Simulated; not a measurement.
## Run report: C$_{10}$N, geometry relaxation (part 1 of 3)

The run: geometry relaxation of C$_{10}$N (slab, 11 atoms in the cell). Method and program: DFT PBEsol, scalar-relativistic, plane waves, PAW, spin-polarised.

The structure derives from an entry of the Crystallography Open Database. The input holds or restrains some coordinates. It belongs to a series of runs on one base structure; here: N put at a top C site.

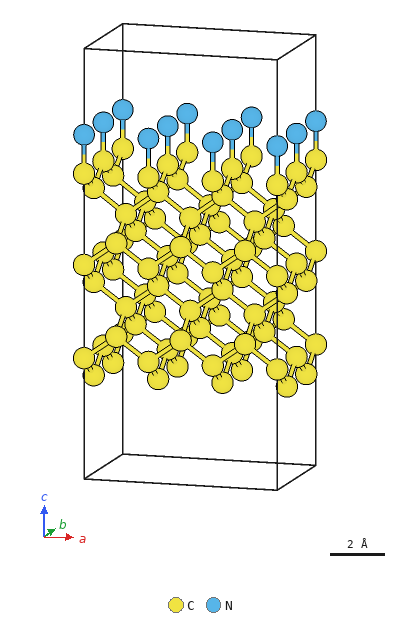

The input geometry (ball-and-stick view of the 3 × 2 repeat of the cell, with the vacuum cut short, seen slightly off an axis). An atom can appear more than once, as a periodic image. Near neighbours in the periodic cell (some may lie outside the picture): C has 2 C at 1.54 Å; C has 4 C at 1.48 to 1.56 Å; C has 2 C at 1.48 Å and 1 N at 1.48 Å; N has 1 C at 1.48 Å.

**Summary**

```csv
quantity,value
outcome,converged under the restraints of the input
electrons treated,45
free energy,−2838.5330 eV
"work function, top face",8.51 eV
"work function, bottom face",7.63 eV
Fermi energy,−0.209 eV
gap on the k-point mesh,none (metallic)
net moment of the cell,0.02 μB
integrated absolute moment,0.02 μB
final volume,170.47 Å³
work function (upper face),8.51 eV
"largest force (length of the vector) at the end, held atoms and coordinates included",2.351 eV/Å
hardware,"2 threads of Arm Neoverse V2, 24 GiB of memory available, shared host"
wall time,6.6 min (CPU time 13 min)
peak memory,0.63 GiB
```

**Remarks**

The program warns: starting moments were lost or changed; the exchange-correlation potential is rough where the density is thin.

**Input**
```yaml
crystal:
  lattice:
    - [2.5129226041, 0.0, 0.0]
    - [0.0, 2.5129226041, 0.0]
    - [0.0, 0.0, 26.9960707628]
  atoms:
    - { symbol: C, position: [0.0, 0.5, 0.3148606356] }
    - { symbol: C, position: [0.0, 0.0, 0.347771066] }
    - { symbol: C, position: [0.5, 0.0, 0.3806814963] }
    - { symbol: C, position: [0.5, 0.5, 0.4135919267] }
    - { symbol: C, position: [0.0, 0.5, 0.4465023571] }
    - { symbol: C, position: [0.0, 0.0, 0.4793568512] }
    - { symbol: C, position: [0.5, 0.0, 0.512420033] }
    - { symbol: C, position: [0.5, 0.5, 0.5448955816] }
    - { symbol: C, position: [0.0, 0.5, 0.579092942] }
    - { symbol: C, position: [0.0, 0.0, 0.60810642] }
    - { symbol: "N", position: [0.0, 0.0, 0.662929213], spin: 3.0 }
basis:
  ecutwfc: 420
kpoints:
  mp_grid: { grid: [11, 11, 1] }
hamiltonian:
  xc: pbesol
scf:
  occupations: { method: gaussian, width: 0.05 }
output:
  forces: true
  eigenvalues: true
  populations: true
  write_density: true
  write_potential: true
  elf: true
  volumetric_format: npy
magnetization:
  spin_polarized: true
relax:
  adjacent_minimum: "off"
  f_tol: 0.03
  max_steps: 70
  constraints: [{ sites: [0, 1, 2, 3, 4] }]
efield:
  axis: 3
  dipole_correction: true
  ramp_width: 0.04
```

Launched with:
```bash
dft run input.yaml --threads 2 --pin off --max-ram 5120MiB --backend cpu --events-out ev --progress --plain --runs-dir out
```

**The program's output**
```
Engine: dft, aarch64-unknown-linux-gnu
Pseudopotentials: kind: paw
Pseudopotential: C, paw, valence charge 4, recommended cutoff 420 eV (normal), C.paw
Pseudopotential: N, paw, valence charge 5, recommended cutoff 420 eV (normal), N.paw
Functional definition: PBEsol
  exchange = pbesol_x
  correlation = pbesol_c
Crystal: 11 atoms, lattice volume = 170.474 Å³
Basis set: ecut = 420 eV, 3323 PW (Γ), exchange–correlation on 36×36×384 points (8 copies of the dense FFT grid, shifted against one another)
Bands: 35, of which v1, the nominal top of the filled ones, is band 23 counted from 1 (22 counted from 0)
Symmetry: 4 space group operations
k-points: 36 of 121
Non-local potential: C, projectors of the file, l = 0: 2, l = 1: 2, l = 2: 1
Non-local potential: N, projectors of the file, l = 0: 2, l = 1: 2, l = 2: 1
PAW form: soft (Blöchl's): semilocal exchange-correlation on the pseudo side does not see the compensation charge
PAW frozen core: C, regenerated for the run's functional, and the local potential with it (the file was generated under x = pbe(κ = 0.804, μ = 0.2195149727645171), c = pbe(β = 0.06672455060314922))
PAW frozen core: N, regenerated for the run's functional, and the local potential with it (the file was generated under x = pbe(κ = 0.804, μ = 0.2195149727645171), c = pbe(β = 0.06672455060314922))
PAW one-centre angular grid: C, 110 points (default); XC on 64 Gauss nodes
PAW one-centre angular grid: N, 110 points (default); XC on 64 Gauss nodes
Initial density: superposition of atomic densities (neutral atoms: chi_scale 0, normalization atom)
Starting moments: Σ|m| = 3 μB on 1 of 11 sites
Initial wavefunctions: pseudopotential atomic-orbital guess
Functional: x = pbesol(κ = 0.804, μ = 0.12345679012345678), c = pbesol(β = 0.046)
SCF iter   1: F=—  HF=-2838.606499 eV  |F-HF|=—  |Δ(HF+E_count)|=         —  Δρ=4.94e-2 (↑4.80e-2 ↓4.94e-2)  dr2=1.15e1  dr2_m=1.16e0  M=1.421 μB ∫|m|=1.659 μB  β_m=0.30  ethr=3.10e-3  p=-0.000 e·Å  D=-2.64e-7 V/Å  ΔV_dip=0.00 eV  dr2_dipole=1.98e0  V_vac-E_F(+/−)=8.00/8.00 eV  ⟨swp⟩=8.4  Hψ=14854  notcnv=0  defer=74
efield: sawtooth ramp at fractional position 0.9689 (placed from the atoms, in the widest stretch of the axis that holds none; the zero of the levels goes with the place), width 0.0400; the density the first Hamiltonian is built on has a dipole p = -0.000 e·Å; the dipole correction subtracts the counter field D = -2.64e-7 V/Å, which shifts the + side's vacuum level by +0.00 eV against the − side's; the planar-averaged density in the ramp window peaks in size at 3.7e-7 e/Å³
preconditioner: auto → LDOS  [metal: Δε(μ)=0.003 eV  Ē_g=15.904 eV  σ=0.050 eV  W_gap=0.03  n_scr=18 (ndim 8)  ℏωp=19.1 eV  f_vac=0.541  D(μ)=4.79/eV (n_scr^D=18)]
spin=Collinear: LDOS preconditioning applied to the charge; magnetization (m = ρ↑ − ρ↓) channel mixes plain (no charge-response kernel on spin).
SCF iter   2: F=—  HF=-2837.616023 eV  |F-HF|=—  |Δ(HF+E_count)|=   9.90e-1  Δρ=3.61e-2 (↑3.61e-2 ↓3.48e-2)  dr2=6.91e0  dr2_m=8.42e-1  M=1.163 μB ∫|m|=1.508 μB  β_m=0.30  ethr=3.10e-3  p=-0.002 e·Å  D=-1.80e-3 V/Å  ΔV_dip=0.05 eV  dr2_dipole=1.80e0  V_vac-E_F(+/−)=7.96/7.91 eV  ⟨swp⟩=3.0  Hψ=5156  notcnv=0  defer=435  κ⁻¹=1.0e0(r=1)
SCF iter   3: F=—  HF=-2836.887545 eV  |F-HF|=—  |Δ(HF+E_count)|=   7.28e-1  Δρ=2.13e-2 (↑2.13e-2 ↓1.70e-2)  dr2=1.89e0  dr2_m=5.32e-1  M=1.068 μB ∫|m|=1.354 μB  β_m=0.30  ethr=3.10e-3  p=-0.005 e·Å  D=-5.49e-3 V/Å  ΔV_dip=0.15 eV  dr2_dipole=8.85e-1  V_vac-E_F(+/−)=7.75/7.60 eV  ⟨swp⟩=2.9  Hψ=4375  notcnv=0  defer=435  κ⁻¹=2.9e-2(r=2)
SCF iter   4: F=—  HF=-2837.058750 eV  |F-HF|=—  |Δ(HF+E_count)|=   1.71e-1  Δρ=1.72e-2 (↑1.72e-2 ↓1.56e-2)  dr2=4.98e-1  dr2_m=3.97e-1  M=0.915 μB ∫|m|=1.181 μB  β_m=0.30  ethr=3.10e-3  p=-0.005 e·Å  D=-5.01e-3 V/Å  ΔV_dip=0.14 eV  dr2_dipole=1.92e-1  V_vac-E_F(+/−)=7.71/7.57 eV  ⟨swp⟩=1.7  Hψ=3240  notcnv=0  defer=433  κ⁻¹=8.6e-3(r=3)
SCF iter   5: F=—  HF=-2837.166130 eV  |F-HF|=—  |Δ(HF+E_count)|=   1.07e-1  Δρ=1.29e-2 (↑1.26e-2 ↓1.29e-2)  dr2=6.00e-2  dr2_m=2.49e-1  M=0.890 μB ∫|m|=1.075 μB  β_m=0.30  ethr=1.11e-3  p=-0.004 e·Å  D=-3.77e-3 V/Å  ΔV_dip=0.10 eV  dr2_dipole=2.98e-3  V_vac-E_F(+/−)=7.70/7.60 eV  ⟨swp⟩=2.5  Hψ=3864  notcnv=0  defer=455  κ⁻¹=1.4e-3(r=4)
SCF iter   6: F=—  HF=-2837.252380 eV  |F-HF|=—  |Δ(HF+E_count)|=   8.62e-2  Δρ=1.10e-2 (↑1.06e-2 ↓1.10e-2)  dr2=2.28e-2  dr2_m=1.81e-1  M=0.831 μB ∫|m|=0.972 μB  β_m=0.30  ethr=1.33e-4  p=-0.004 e·Å  D=-4.29e-3 V/Å  ΔV_dip=0.12 eV  dr2_dipole=1.81e-3  V_vac-E_F(+/−)=7.73/7.62 eV  ⟨swp⟩=2.6  Hψ=4510  notcnv=0  defer=466  κ⁻¹=4.7e-4(r=5)
SCF iter   7: F=—  HF=-2837.310180 eV  |F-HF|=—  |Δ(HF+E_count)|=   5.78e-2  Δρ=9.49e-3 (↑8.42e-3 ↓9.49e-3)  dr2=2.20e-2  dr2_m=1.24e-1  M=0.788 μB ∫|m|=0.904 μB  β_m=0.30  ethr=5.07e-5  p=-0.004 e·Å  D=-4.28e-3 V/Å  ΔV_dip=0.12 eV  dr2_dipole=9.93e-4  V_vac-E_F(+/−)=7.74/7.63 eV  ⟨swp⟩=2.0  Hψ=3288  notcnv=0  defer=461  κ⁻¹=2.6e-4(r=6)
SCF iter   8: F=—  HF=-2837.350481 eV  |F-HF|=—  |Δ(HF+E_count)|=   4.03e-2  Δρ=7.57e-3 (↑6.86e-3 ↓7.57e-3)  dr2=3.45e-2  dr2_m=7.96e-2  M=0.758 μB ∫|m|=0.858 μB  β_m=0.30  ethr=4.89e-5  p=-0.004 e·Å  D=-4.41e-3 V/Å  ΔV_dip=0.12 eV  dr2_dipole=3.96e-3  V_vac-E_F(+/−)=7.75/7.63 eV  ⟨swp⟩=2.2  Hψ=3244  notcnv=0  defer=457  κ⁻¹=2.9e-5(r=7)
SCF iter   9: F=—  HF=-2837.387451 eV  |F-HF|=—  |Δ(HF+E_count)|=   3.70e-2  Δρ=7.09e-3 (↑6.25e-3 ↓7.09e-3)  dr2=1.10e-1  dr2_m=6.14e-2  M=0.699 μB ∫|m|=0.794 μB  β_m=1.09  ethr=4.89e-5  p=-0.005 e·Å  D=-5.09e-3 V/Å  ΔV_dip=0.14 eV  dr2_dipole=7.46e-3  V_vac-E_F(+/−)=7.73/7.60 eV  ⟨swp⟩=2.2  Hψ=3758  notcnv=0  defer=456
Mixer restart at iter 9: flushing history
spin-set hold released at iteration 9 (site moments contracting): the magnetisation degrees of freedom join the quasi-Newton model from the next iteration; the mixer history was flushed
SCF iter  10: F=—  HF=-2837.426088 eV  |F-HF|=—  |Δ(HF+E_count)|=   3.86e-2  Δρ=3.95e-3 (↑3.87e-3 ↓3.95e-3)  dr2=4.73e-2  dr2_m=1.87e-2  M=0.587 μB ∫|m|=0.624 μB  β_m=0.50  ethr=4.89e-5  p=-0.004 e·Å  D=-4.27e-3 V/Å  ΔV_dip=0.12 eV  dr2_dipole=7.34e-3  V_vac-E_F(+/−)=7.71/7.60 eV  ⟨swp⟩=2.3  Hψ=4518  notcnv=0  defer=463
density mixer auto → msr1: a metal under ldos (density of states about μ 0.71 of a free-electron gas's, 18 screened modes)
SCF iter  11: F=—  HF=-2837.452210 eV  |F-HF|=—  |Δ(HF+E_count)|=   2.61e-2  Δρ=1.75e-3 (↑1.74e-3 ↓1.75e-3)  dr2=4.55e-3  dr2_m=3.66e-3  M=0.461 μB ∫|m|=0.472 μB  β_m=0.75  ethr=4.89e-5  p=-0.003 e·Å  D=-3.19e-3 V/Å  ΔV_dip=0.09 eV  dr2_dipole=1.00e-3  V_vac-E_F(+/−)=7.71/7.63 eV  ⟨swp⟩=3.1  Hψ=4995  notcnv=0  defer=458
SCF iter  12: F=—  HF=-2837.471896 eV  |F-HF|=—  |Δ(HF+E_count)|=   1.97e-2  Δρ=1.81e-3 (↑1.81e-3 ↓1.02e-3)  dr2=2.35e-3  dr2_m=2.91e-3  M=0.385 μB ∫|m|=0.400 μB  β_m=0.87  ethr=1.01e-5  p=-0.002 e·Å  D=-2.48e-3 V/Å  ΔV_dip=0.07 eV  dr2_dipole=9.24e-5  V_vac-E_F(+/−)=7.70/7.63 eV  ⟨swp⟩=3.1  Hψ=5449  notcnv=0  defer=452
SCF iter  13: F=—  HF=-2837.475138 eV  |F-HF|=—  |Δ(HF+E_count)|=   3.24e-3  Δρ=7.34e-4 (↑7.34e-4 ↓7.03e-4)  dr2=2.19e-3  dr2_m=5.39e-4  M=0.342 μB ∫|m|=0.361 μB  β_m=0.94  ethr=5.22e-6  p=-0.002 e·Å  D=-1.93e-3 V/Å  ΔV_dip=0.05 eV  dr2_dipole=4.66e-5  V_vac-E_F(+/−)=7.69/7.63 eV  ⟨swp⟩=2.9  Hψ=4272  notcnv=0  defer=450
SCF iter  14: F=—  HF=-2837.475882 eV  |F-HF|=—  |Δ(HF+E_count)|=   7.43e-4  Δρ=1.05e-3 (↑1.05e-3 ↓8.21e-4)  dr2=1.64e-3  dr2_m=1.25e-3  M=0.296 μB ∫|m|=0.315 μB  β_m=0.97  ethr=4.88e-6  p=-0.002 e·Å  D=-1.62e-3 V/Å  ΔV_dip=0.04 eV  dr2_dipole=6.63e-4  V_vac-E_F(+/−)=7.68/7.63 eV  ⟨swp⟩=2.3  Hψ=3902  notcnv=0  defer=436
SCF iter  15: F=—  HF=-2837.477756 eV  |F-HF|=—  |Δ(HF+E_count)|=   1.87e-3  Δρ=1.25e-3 (↑1.25e-3 ↓1.18e-3)  dr2=6.70e-3  dr2_m=2.18e-3  M=0.245 μB ∫|m|=0.264 μB  β_m=0.62  ethr=3.64e-6  p=-0.002 e·Å  D=-2.06e-3 V/Å  ΔV_dip=0.06 eV  dr2_dipole=3.38e-3  V_vac-E_F(+/−)=7.69/7.64 eV  ⟨swp⟩=2.1  Hψ=3609  notcnv=0  defer=435  recentre
SCF iter  16: F=-2837.335748 eV  HF=-2837.478236 eV  |F-HF|=1.42e-1  |Δ(HF+E_count)|=   4.80e-4  Δρ=2.32e-3 (↑1.47e-3 ↓2.32e-3)  dr2=9.61e-2  dr2_m=4.65e-3  M=0.222 μB ∫|m|=0.244 μB  β_m=0.23  ethr=3.64e-6  p=-0.001 e·Å  D=-7.61e-4 V/Å  ΔV_dip=0.02 eV  dr2_dipole=5.17e-2  V_vac-E_F(+/−)=7.69/7.67 eV  ⟨swp⟩=2.2  Hψ=3557  notcnv=0  defer=435
SCF iter  17: F=-2837.063198 eV  HF=-2837.482524 eV  |F-HF|=4.19e-1  |Δ(HF+E_count)|=   4.29e-3  Δρ=2.81e-3 (↑1.39e-3 ↓2.81e-3)  dr2=2.75e-1  dr2_m=3.72e-3  M=0.151 μB ∫|m|=0.169 μB  β_m=0.04  ethr=3.64e-6  p=-0.002 e·Å  D=-2.18e-3 V/Å  ΔV_dip=0.06 eV  dr2_dipole=1.51e-1  V_vac-E_F(+/−)=7.75/7.69 eV  ⟨swp⟩=2.9  Hψ=3943  notcnv=0  defer=434  recentre
SCF iter  18: F=-2837.396213 eV  HF=-2837.479704 eV  |F-HF|=8.35e-2  |Δ(HF+E_count)|=   2.82e-3  Δρ=1.73e-3 (↑1.15e-3 ↓1.73e-3)  dr2=5.63e-2  dr2_m=2.59e-3  M=0.216 μB ∫|m|=0.235 μB  β_m=0.53  ethr=3.64e-6  p=-0.002 e·Å  D=-1.98e-3 V/Å  ΔV_dip=0.05 eV  dr2_dipole=3.01e-2  V_vac-E_F(+/−)=7.71/7.66 eV  ⟨swp⟩=2.5  Hψ=3966  notcnv=0  defer=428
SCF iter  19: F=-2837.480139 eV  HF=-2837.480276 eV  |F-HF|=1.37e-4  |Δ(HF+E_count)|=   5.72e-4  Δρ=7.87e-4 (↑7.87e-4 ↓5.58e-4)  dr2=4.30e-4  dr2_m=6.87e-4  M=0.203 μB ∫|m|=0.218 μB  β_m=0.48  ethr=3.64e-6  p=-0.004 e·Å  D=-4.59e-3 V/Å  ΔV_dip=0.12 eV  dr2_dipole=1.93e-4  V_vac-E_F(+/−)=7.73/7.61 eV  ⟨swp⟩=2.3  Hψ=3777  notcnv=0  defer=428
SCF iter  20: F=-2837.481216 eV  HF=-2837.480702 eV  |F-HF|=5.14e-4  |Δ(HF+E_count)|=   4.26e-4  Δρ=7.22e-4 (↑7.22e-4 ↓6.52e-4)  dr2=1.44e-4  dr2_m=7.17e-4  M=0.169 μB ∫|m|=0.177 μB  β_m=0.54  ethr=9.57e-7  p=-0.007 e·Å  D=-7.39e-3 V/Å  ΔV_dip=0.20 eV  dr2_dipole=2.07e-5  V_vac-E_F(+/−)=7.81/7.61 eV  ⟨swp⟩=3.4  Hψ=5730  notcnv=0  defer=428
SCF iter  21: F=-2837.481116 eV  HF=-2837.481512 eV  |F-HF|=3.96e-4  |Δ(HF+E_count)|=   8.10e-4  Δρ=1.24e-4 (↑8.58e-5 ↓1.24e-4)  dr2=3.18e-4  dr2_m=1.02e-5  M=0.174 μB ∫|m|=0.185 μB  β_m=0.61  ethr=3.20e-7  p=-0.006 e·Å  D=-6.26e-3 V/Å  ΔV_dip=0.17 eV  dr2_dipole=1.30e-4  V_vac-E_F(+/−)=7.78/7.61 eV  ⟨swp⟩=3.1  Hψ=4848  notcnv=0  defer=430
SCF iter  22: F=-2837.481254 eV  HF=-2837.481505 eV  |F-HF|=2.51e-4  |Δ(HF+E_count)|=   6.75e-6  Δρ=1.29e-4 (↑1.29e-4 ↓1.24e-4)  dr2=1.99e-4  dr2_m=2.15e-5  M=0.174 μB ∫|m|=0.185 μB  β_m=0.81  ethr=3.20e-7  p=-0.006 e·Å  D=-6.02e-3 V/Å  ΔV_dip=0.16 eV  dr2_dipole=9.08e-5  V_vac-E_F(+/−)=7.77/7.61 eV  ⟨swp⟩=1.5  Hψ=2246  notcnv=0  defer=430
SCF iter  23: F=-2837.481542 eV  HF=-2837.481545 eV  |F-HF|=2.99e-6  |Δ(HF+E_count)|=   3.95e-5  Δρ=3.23e-5 (↑1.73e-5 ↓3.23e-5)  dr2=9.05e-6  dr2_m=4.77e-7  M=0.172 μB ∫|m|=0.182 μB  β_m=0.84  ethr=5.00e-8  p=-0.006 e·Å  D=-6.13e-3 V/Å  ΔV_dip=0.17 eV  dr2_dipole=1.67e-6  V_vac-E_F(+/−)=7.78/7.62 eV  ⟨swp⟩=25.9  Hψ=31858  notcnv=0
SCF iter  24: F=-2837.481551 eV  HF=-2837.481550 eV  |F-HF|=1.35e-6  |Δ(HF+E_count)|=   4.96e-6  Δρ=1.50e-5 (↑9.36e-6 ↓1.50e-5)  dr2=8.15e-7  dr2_m=1.43e-7  M=0.172 μB ∫|m|=0.182 μB  β_m=0.89  ethr=2.01e-8  p=-0.006 e·Å  D=-6.09e-3 V/Å  ΔV_dip=0.16 eV  dr2_dipole=1.72e-10  V_vac-E_F(+/−)=7.78/7.62 eV  ⟨swp⟩=16.5  Hψ=22478  notcnv=0
SCF iter  25: F=-2837.481551 eV  HF=-2837.481551 eV  |F-HF|=1.34e-7  |Δ(HF+E_count)|=   1.56e-6  Δρ=6.33e-6 (↑6.33e-6 ↓3.79e-6)  dr2=4.76e-7  dr2_m=1.39e-8  M=0.172 μB ∫|m|=0.182 μB  β_m=0.76  ethr=1.81e-9  p=-0.006 e·Å  D=-6.10e-3 V/Å  ΔV_dip=0.16 eV  dr2_dipole=2.01e-7  V_vac-E_F(+/−)=7.78/7.62 eV  ⟨swp⟩=15.6  Hψ=21656  notcnv=0
SCF iter  26: F=-2837.481552 eV  HF=-2837.481552 eV  |F-HF|=3.29e-8  |Δ(HF+E_count)|=   3.92e-7  Δρ=2.93e-6 (↑2.93e-6 ↓1.49e-6)  dr2=5.03e-8  dr2_m=6.55e-9  M=0.172 μB ∫|m|=0.182 μB  ethr=1.06e-9  p=-0.006 e·Å  D=-6.10e-3 V/Å  ΔV_dip=0.16 eV  dr2_dipole=2.69e-8  V_vac-E_F(+/−)=7.78/7.62 eV  ⟨swp⟩=13.6  Hψ=18910  notcnv=0
at 2 of the mixer's solves, the last at iteration 16, it left a direction of its history that read negative out of its fit and stepped the other way along it
SCF 1 converged in 26 iterations: F = -2837.481552 eV  dr2 = 5.03e-8
  greatest PAW one-centre occupation: 0.844 electrons in one spin orbital (limit 2), on the N atom at site 10 (counted from 0), in its partial waves of l = 0
relax step   1: F+E_penalty+E_count = -2837.48155174 eV  Δ(F+E_penalty+E_count) = +0.000e0 eV  max|allowed force component| = 6.523e0 eV/Å  Δτ_max = 0.0000 Å  (26 SCF iters, dr2 threshold 2.25e-5 eV, accepted)
Initial density: handed on by an earlier stage of this run
Starting moments: Σ|m| = 3 μB on 1 of 11 sites; this step starts from the density that it was given
Initial wavefunctions: those handed on with the density
```
